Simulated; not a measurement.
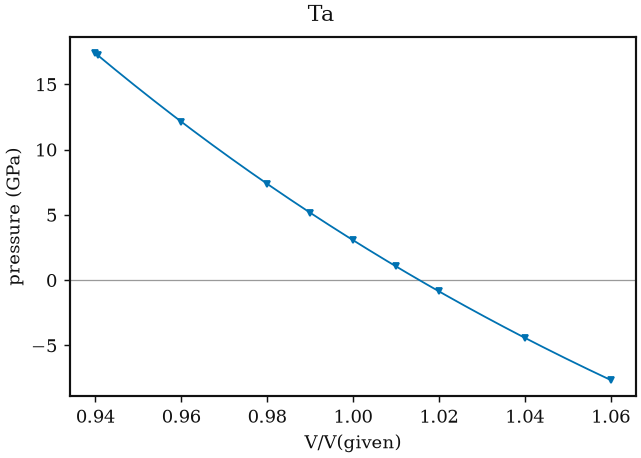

The plot gives the computed pressure against V/V(given) for Ta, space group Im-3m (No. 229).

Cell as given: a = 2.860 Å, b = 2.860 Å, c = 2.860 Å, α = 109.47°, β = 109.47°, γ = 109.47°; 1 atom.

Calculation: periodic Kohn-Sham DFT of a crystal at fixed atoms, scaled to the stated factor times the given cell; pressure positive in compression. Level: PBE.

- method: all-electron PAW
- relativity: scalar
- k mesh: 17×17×17
- occupations: Fermi–Dirac
- smearing width: 0.08 eV
- nucleus: Gaussian

V(given) is 18.01 Å³/atom.

Give the values behind the plot as a table.

```csv
V/V(given),pressure (GPa)
0.9400,17.4
0.9405,17.2
0.9600,12.1
0.9800,7.4
0.9900,5.2
1.0000,3.1
1.0100,1.1
1.0200,-0.9
1.0400,-4.4
1.0600,-7.7
```

Limits of the calculation: no spin-orbit coupling on heavy atoms.

Timing: 10 timed runs behind this took 13 to 22 s of wall time each (median 14 s), on one thread of Intel Xeon Platinum 8375C (Ice Lake). The hosts were shared, and the program was a development build.
